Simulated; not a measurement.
GW calculation, with input and output: WN$_{2}$

System: WN$_{2}$ (P-6m2, 3 atoms in the cell).
Method: G0W0 on LDA, plane waves, PAW, no spin polarisation.

The structure derives from a Materials Project entry. The geometry comes from this level: r2SCAN. It belongs to a series of runs on one base structure; here: starting point.

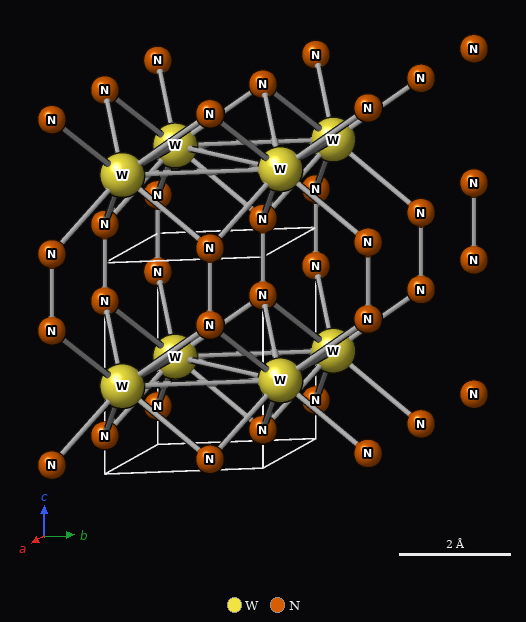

Figure 1. The structure as given in the input (ball-and-stick view of the cell of the calculation, repeated 2 × 2 × 2, seen slightly off an axis).

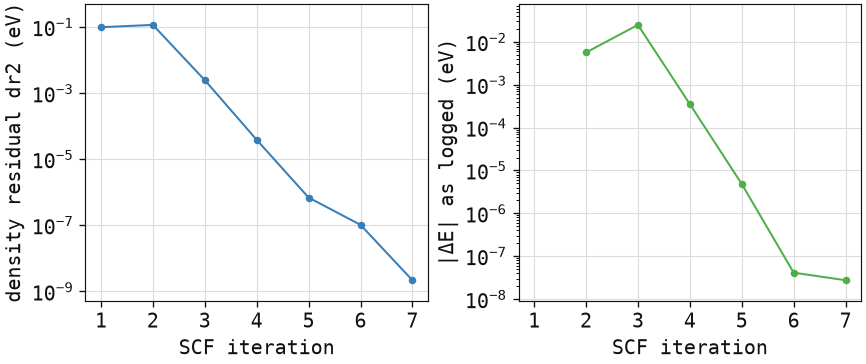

Figure 2. Convergence of the self-consistent field: density residual dr2 and size of the energy change against the SCF iteration. The residual falls almost steadily, with no more than small rises.

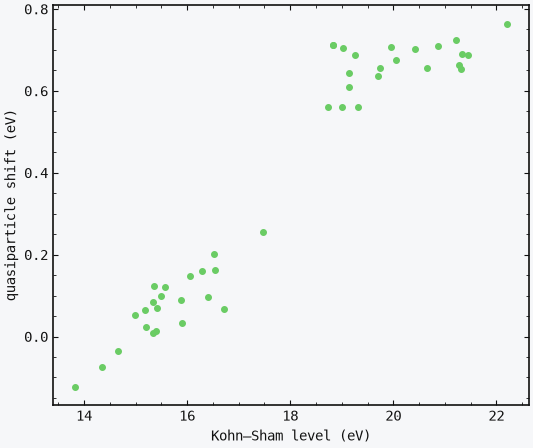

Figure 3. Quasiparticle corrections (linearised) against the Kohn–Sham levels, for the bands and k-points computed. On this mesh the gap goes from 1.26 to 1.56 eV.

The input that produced these results follows, with the program's output.

Input file
```yaml
crystal:
  lattice:
    - [2.9100206771, 0.0, 0.0]
    - [-1.4550103385, 2.5201518319, 0.0]
    - [0.0, 0.0, 3.8928188739]
  atoms:
    - { symbol: W, position: [0.6666666667, 0.3333333333, 0.5] }
    - { symbol: "N", position: [0.0, 0.0, 0.8180545175] }
    - { symbol: "N", position: [0.0, 0.0, 0.1819454825] }
kpoints:
  mp_grid: { grid: [6, 6, 4] }
hamiltonian:
  xc: lda
scf:
  occupations: { method: fixed }
gw:
  n_empty_bands: 107
  ecut_chi: 140
  qp_bands: [v2, c2]
  qp_kpoints: band_edges
  screening: { model: contour_deformation }
```

Command:
```bash
dft run input.yaml --threads 2 --pin off --max-ram 3686MiB --backend cpu --events-out ev --progress --plain --runs-dir out
```

The program's output
```
Engine: dft, aarch64-unknown-linux-gnu
Pseudopotentials: kind: paw
Pseudopotential: W, paw, valence charge 14, recommended cutoff 420 eV (normal), W.paw
Pseudopotential: N, paw, valence charge 5, recommended cutoff 420 eV (normal), N.paw
Functional definition: SPW92
  exchange = slater_x
  correlation = pw_c
Crystal: 3 atoms, lattice volume = 28.549 Å³
Basis set: ecut = 420 eV, 565 PW (Γ)
Bands: 16, of which v1, the nominal top of the filled ones, is band 12 counted from 1 (11 counted from 0)
Symmetry: 12 space group operations
Space group: P-6m2 (ITA 187), of the structure as read, at distance tolerance 3.1e-5 Å
k-points: 21 of 144 (time reversal used)
Non-local potential: W, projectors of the file, l = 0: 3, l = 1: 2, l = 2: 2, l = 3: 1
Non-local potential: N, projectors of the file, l = 0: 2, l = 1: 2, l = 2: 1
PAW form: soft (Blöchl's): semilocal exchange-correlation on the pseudo side does not see the compensation charge
PAW frozen core: W, regenerated for the run's functional, and the local potential with it (the file was generated under x = pbe(κ = 0.804, μ = 0.2195149727645171), c = pbe(β = 0.06672455060314922))
PAW frozen core: N, regenerated for the run's functional, and the local potential with it (the file was generated under x = pbe(κ = 0.804, μ = 0.2195149727645171), c = pbe(β = 0.06672455060314922))
PAW one-centre angular grid: W, 590 points (default); XC on 64 Gauss nodes
PAW one-centre angular grid: N, 110 points (default); XC on 64 Gauss nodes
Initial density: superposition of atomic densities (neutral atoms: chi_scale 0, normalization atom), corrected by the library's trained network
Initial wavefunctions: pseudopotential atomic-orbital guess
Functional: x = slater, c = lda
SCF iter   1: F=—  HF=-10879.186441 eV  |F-HF|=—  |Δ(HF+E_count)|=         —  Δρ=1.88e-2  dr2=9.96e-2  ethr=1.77e-3  ⟨swp⟩=4.4  Hψ=1579  notcnv=0  defer=32
preconditioner: auto → none  [insulator: Δε(μ)=1.167 eV  Ē_g=11.786 eV  n_scr=8 (ndim 8)  ℏωp=27.8 eV  f_vac=0.001  ε∞_Penn≈6.6]
SCF iter   2: F=—  HF=-10879.192112 eV  |F-HF|=—  |Δ(HF+E_count)|=   5.67e-3  Δρ=1.68e-2  dr2=1.17e-1  ethr=4.15e-4  ⟨swp⟩=2.2  Hψ=652  notcnv=0  defer=41
SCF iter   3: F=—  HF=-10879.167153 eV  |F-HF|=—  |Δ(HF+E_count)|=   2.50e-2  Δρ=5.15e-3  dr2=2.49e-3  ethr=4.15e-4  ⟨swp⟩=2.1  Hψ=500  notcnv=0  defer=42
SCF iter   4: F=—  HF=-10879.166800 eV  |F-HF|=—  |Δ(HF+E_count)|=   3.53e-4  Δρ=5.30e-4  dr2=3.88e-5  ethr=1.04e-5  ⟨swp⟩=2.6  Hψ=636  notcnv=0  defer=42
SCF iter   5: F=—  HF=-10879.166795 eV  |F-HF|=—  |Δ(HF+E_count)|=   4.83e-6  Δρ=8.81e-5  dr2=6.92e-7  ethr=1.62e-7  ⟨swp⟩=2.6  Hψ=586  notcnv=0  defer=16
SCF iter   6: F=—  HF=-10879.166795 eV  |F-HF|=—  |Δ(HF+E_count)|=   4.11e-8  Δρ=2.37e-5  dr2=1.03e-7  ethr=4.17e-10  ⟨swp⟩=4.9  Hψ=1129  notcnv=0
SCF iter   7: F=-10879.166795 eV  HF=-10879.166795 eV  |F-HF|=1.69e-9  |Δ(HF+E_count)|=   2.74e-8  Δρ=3.09e-6  dr2=2.17e-9  ethr=4.17e-10  ⟨swp⟩=2.3  Hψ=681  notcnv=0
SCF 1 converged in 7 iterations: F = -10879.166795 eV  dr2 = 2.17e-9
  greatest PAW one-centre occupation: 1.000 electrons in one spin orbital (limit 2), on the W atom at site 0 (counted from 0), in its partial waves of l = 0
NSCF: frozen V_eff on 21 k-points
G₀W₀ screening: q 1/21
G₀W₀ screening: q 2/21 (q-point 17)
G₀W₀ screening: q 3/21 (q-point 5)
G₀W₀ screening: q 4/21 (q-point 8)
G₀W₀ screening: q 5/21 (q-point 14)
G₀W₀ screening: q 6/21 (q-point 16)
G₀W₀ screening: q 7/21 (q-point 18)
G₀W₀ screening: q 8/21 (q-point 4)
G₀W₀ screening: q 9/21 (q-point 6)
G₀W₀ screening: q 10/21 (q-point 7)
G₀W₀ screening: q 11/21 (q-point 9)
G₀W₀ screening: q 12/21 (q-point 11)
G₀W₀ screening: q 13/21
G₀W₀ screening: q 14/21 (q-point 15)
G₀W₀ screening: q 15/21 (q-point 20)
G₀W₀ screening: q 16/21 (q-point 10)
G₀W₀ screening: q 17/21 (q-point 12)
G₀W₀ screening: q 18/21 (q-point 2)
G₀W₀ screening: q 19/21
G₀W₀ screening: q 20/21 (q-point 21)
G₀W₀ screening: q 21/21 (q-point 3)
G₀W₀ self-energy: k 1/11
G₀W₀ self-energy: k 2/11
G₀W₀ self-energy: k 3/11
G₀W₀ self-energy: k 4/11
G₀W₀ self-energy: k 5/11
G₀W₀ self-energy: k 6/11
G₀W₀ self-energy: k 7/11
G₀W₀ self-energy: k 8/11
G₀W₀ self-energy: k 9/11
G₀W₀ self-energy: k 10/11
G₀W₀ self-energy: k 11/11
SCF converged after 7 iterations
Free energy (F): -10879.166795 eV
Harris-Foulkes:  -10879.166795 eV  (|F-HF|=1.69e-9)
Internal energy: -10879.166795 eV  (E = F + TS)
E sigma→0 (E₀):  -10879.166795 eV
Fermi energy:    17.478126 eV
--- Per-component energies (eV) ---
  E_band       = -91.509903
  E_kinetic    = 714.934684
  E_local      = -1064.786244  (includes V_loc(G=0)·N_el)
  E_nonlocal   = 98.510104
  E_hartree    = 360.513694
  E_xc         = -384.126679
  E_vxc        = -391.060924  (∫ρ·V_xc dr)
  E_paw        = -8545.571102  (= ΣΔE_a)
  E_vpaw       = -170.134800  (= ΣTr[D̂ρ^β])
  E_aug_tail   = 0.000127  (compensation charges beyond the density's cutoff)
  E_ewald      = -2059.084620
  E_core_change = 0.443241  (= ΣΔE_core)
  E_smearing   = -0.000000  (= −TS)
  E_closure    = -0.000000  (closes the sum)
  Σ components = -10879.166795   (vs F -10879.166795, Δ=0.00e0)
--- Band table (eV; the first three rows and the last of 21) ---
  k-point 0: bands = ["-57.2025", "-21.4343", "-21.2125", "-21.2125", "-3.1000", "5.7604", "6.1851", "11.3586", "11.3586", "15.3507", "15.3507", "16.2886", "18.8210", "18.8210", "21.0280", "21.7535"]
  k-point 1: bands = ["-57.2023", "-21.4543", "-21.2116", "-21.2116", "-2.6568", "3.1037", "9.2799", "11.6982", "11.6982", "14.2855", "14.2855", "15.7280", "19.6597", "19.6597", "21.3387", "21.7261"]
  k-point 2: bands = ["-57.2021", "-21.4742", "-21.2108", "-21.2108", "-2.0459", "1.6815", "11.7182", "12.4325", "12.4325", "13.0663", "13.0663", "14.2320", "19.9467", "19.9467", "22.0944", "22.0944"]
  k-point 20: bands = ["-57.1335", "-21.8661", "-21.7553", "-21.2694", "-1.6313", "4.1252", "8.5786", "10.0276", "11.3193", "13.6761", "13.8163", "17.4781", "19.1447", "19.3088", "21.8420", "23.1216"]
--- G₀W₀: contour deformation, 7 samples at zero and on the imaginary axis and 2 off it, 144 q-points, 107 empty bands' worth ---
  eigenvalues of the whole cell's RPA ε∞ on this k-mesh (on a slab, of 1 + 4πα/V) = 10.7162, 14.5467, 14.5467; static W/v taken at q = 0 is 0.075834
  bands read: the sum over 119 bands ends inside a degenerate multiplet in 1 slot, whose members it reads at an even weight; the widest, k=0: bands 119 to 120 (counted from 1) at 1/2 each
  gw.qp_kpoints: band_edges: 11 of 21 stored k-points solved, in 1 pass; an edge of the gap read off the rows below is read off those points alone
    valence top: of the k-points left out ik 16 came nearest to being solved in a further pass, in band 12 (counted from 1, as in the quasiparticle table): it holds the edge there only if its correction is more favourable than any solved in that band by at least 1.513 eV; those differ by 0.232 eV
    conduction bottom: of the k-points left out ik 12 came nearest to being solved in a further pass, in band 13 (counted from 1, as in the quasiparticle table): it holds the edge there only if its correction is more favourable than any solved in that band by at least 0.733 eV; those differ by 0.147 eV
    ik  band        ε_KS         Σx   Σc(E_QP)       V_xc       Z   E_QP_lin       E_QP  E_QP is
     0    11     15.3507   -22.2858     2.0999   -20.3101  0.7664    15.4748    15.4750  root
     0    12     16.2886   -20.5507     1.1627   -19.5473  0.7751    16.4477    16.4480  root
     0    13     18.8210   -15.8110    -4.2519   -20.7684  0.7766    19.5322    19.5264  root
     0    14     18.8210   -15.8110    -4.2519   -20.7684  0.7766    19.5322    19.5264  root
     3    11     15.1899   -22.1846     2.4232   -19.8268  0.7637    15.2554    15.2555  root
     3    12     15.5672   -20.3520     1.4038   -19.0691  0.7684    15.6879    15.6882  root
     3    13     19.0155   -15.9021    -4.4298   -21.0299  0.7773    19.7195    19.7135  root
     3    14     19.2494   -15.6154    -4.2167   -20.5141  0.7755    19.9373    19.9313  root
     6    11     14.6629   -21.9325     2.9461   -18.9514  0.7571    14.6279    14.6279  root
     6    12     14.9803   -19.9371     1.6614   -18.3286  0.7638    15.0332    15.0332  root
     6    13     19.9549   -16.6170    -4.9944   -22.3112  0.7692    20.6631    20.6547  root
     6    14     20.0597   -16.0415    -4.6100   -21.3185  0.7656    20.7346    20.7267  root
     8    11     15.4113   -22.3840     2.5143   -19.9402  0.7619    15.4817    15.4818  root
     8    12     15.8765   -21.2007     1.6783   -19.6116  0.7657    15.9655    15.9657  root
     8    13     19.7360   -15.7826    -4.4773   -20.9091  0.7704    20.3919    20.3853  root
     8    14     21.2219   -14.2958    -5.4263   -20.4377  0.7740    21.9462    21.9375  root
     9    11     14.3523   -21.8582     3.1716   -18.6118  0.7519    14.2774    14.2775  root
     9    12     15.2065   -19.8634     1.6079   -18.2797  0.7729    15.2307    15.2307  root
     9    13     20.6534   -16.8292    -4.9851   -22.4615  0.7495    21.3101    21.3006  root
     9    14     20.8708   -17.5545    -5.4721   -23.7256  0.7516    21.5806    21.5698  root
    11    11     15.5013   -21.2266     1.8203   -19.5049  0.7584    15.5997    15.5999  root
    11    12     16.4084   -22.3243     2.4556   -19.9644  0.7687    16.5039    16.5040  root
    11    13     21.3103   -17.5552    -5.3626   -23.5574  0.7301    21.9628    21.9498  root
    11    14     21.3348   -17.3097    -5.5174   -23.5044  0.7425    22.0236    22.0121  root
    15    11     15.3411   -20.0693     1.3659   -18.7888  0.7709    15.4264    15.4265  root
    15    12     15.8935   -22.2292     2.7531   -19.5090  0.7661    15.9264    15.9264  root
    15    13     19.6995   -16.7357    -4.2993   -21.6668  0.7697    20.3370    20.3312  root
    15    14     21.4472   -17.1831    -5.6841   -23.5414  0.7374    22.1351    22.1214  root
    17    11     15.3395   -21.5305     2.5788   -18.9609  0.7622    15.3488    15.3488  root
    17    12     16.5463   -21.4586     1.3595   -20.2618  0.7717    16.7088    16.7091  root
    17    13     19.1496   -16.4228    -4.0755   -21.1046  0.7766    19.7600    19.7559  root
    17    14     21.2823   -17.3816    -5.4475   -23.4808  0.7372    21.9453    21.9340  root
    18    11     16.0585   -20.0774     0.7824   -19.4441  0.7799    16.2075    16.2077  root
    18    12     16.7064   -22.1639     2.7219   -19.5103  0.7698    16.7747    16.7747  root
    18    13     18.7355   -16.7909    -3.6513   -21.0004  0.7791    19.2967    19.2938  root
    18    14     22.2145   -17.3509    -6.1454   -24.2474  0.7394    22.9790    22.9655  root
    19    11     15.3979   -22.0354     3.1148   -18.9332  0.7599    15.4105    15.4105  root
    19    12     16.5285   -20.5540     0.7196   -20.0365  0.7786    16.7303    16.7306  root
    19    13     19.0026   -17.1185    -3.6960   -21.3731  0.7776    19.5643    19.5611  root
    19    14     20.4203   -16.3814    -5.3146   -22.3894  0.7615    21.1227    21.1137  root
    20    11     13.8163   -20.3784     2.7033   -17.5522  0.7584    13.6931    13.6934  root
    20    12     17.4781   -21.3626     0.7544   -20.8639  0.7753    17.7335    17.7339  root
    20    13     19.1447   -15.9195    -4.7770   -21.3346  0.7768    19.7880    19.7828  root
    20    14     19.3088   -17.5987    -3.7450   -21.9017  0.7751    19.8704    19.8668  root
```

Summary

- outcome: converged
- space group (tolerance 0.01 Å): P-6m2 (187)
- electrons treated: 24
- free energy: −10879.1668 eV
- Fermi energy: 17.478 eV
- gap on the k-point mesh: 1.26 eV
- quasiparticle gap on the mesh: 1.56 eV
- hardware: 2 threads of Arm Neoverse V1, 24 GiB of memory available, shared host
- wall time: 48 s (CPU time 91 s)
- peak memory: 0.36 GiB

Remarks

The GW levels are not extrapolated in basis or mesh. Spin–orbit coupling is left out, which matters for W.
